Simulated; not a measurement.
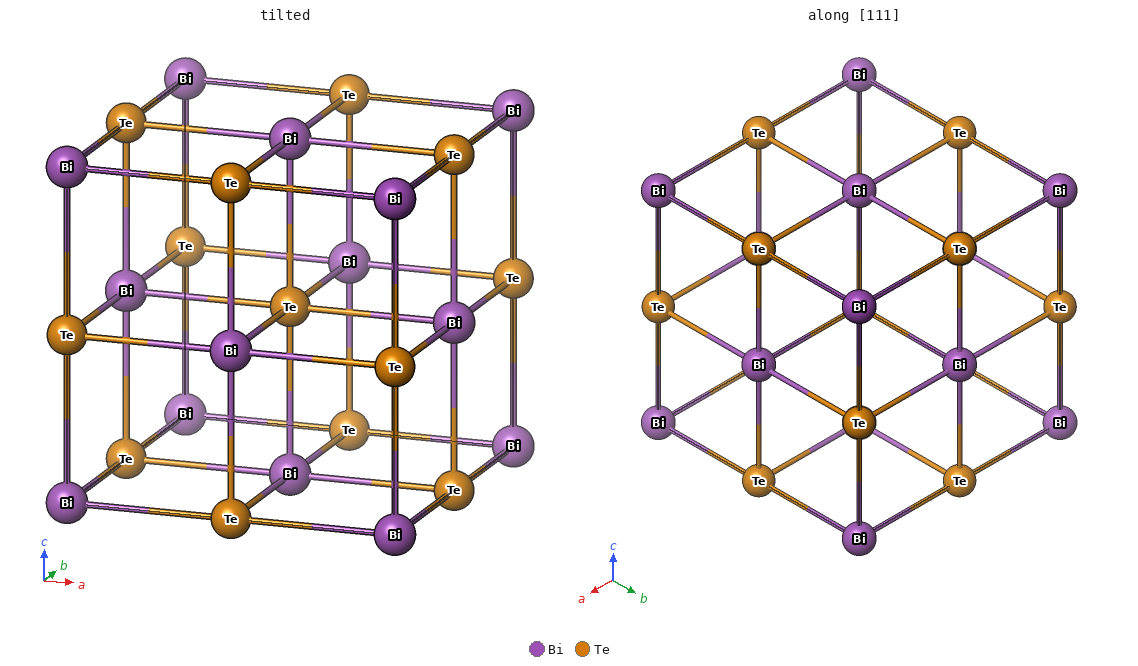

Structure drawing (ball-and-stick), viewed slightly off an axis and along [111]. Atoms at the boundary of the conventional unit cell (the box) are drawn once for each face, edge or corner they touch.

Summary of the structure:

Composition: BiTe. Space group: Fm-3m (No. 225). Lattice: face-centred cubic. The arrangement is known as rock salt (NaCl type). It has 8 atoms to the cell (4 Bi, 4 Te). Bi is linked to six Te in an octahedral arrangement. Te is linked to six Bi in an octahedral arrangement. The bonds build a three-dimensional framework.

The model was built from a structure as deposited in the Crystallography Open Database. The picture shows the end point of a geometry optimisation with DFT r2SCAN, scalar-relativistic, plane waves, PAW.

The r2SCAN cell relaxation behind this (2 atoms in its input) took 58 s of wall time on one thread of Arm Neoverse V2, with a peak memory of 0.71 GiB. The host was shared, and the program was a development build.
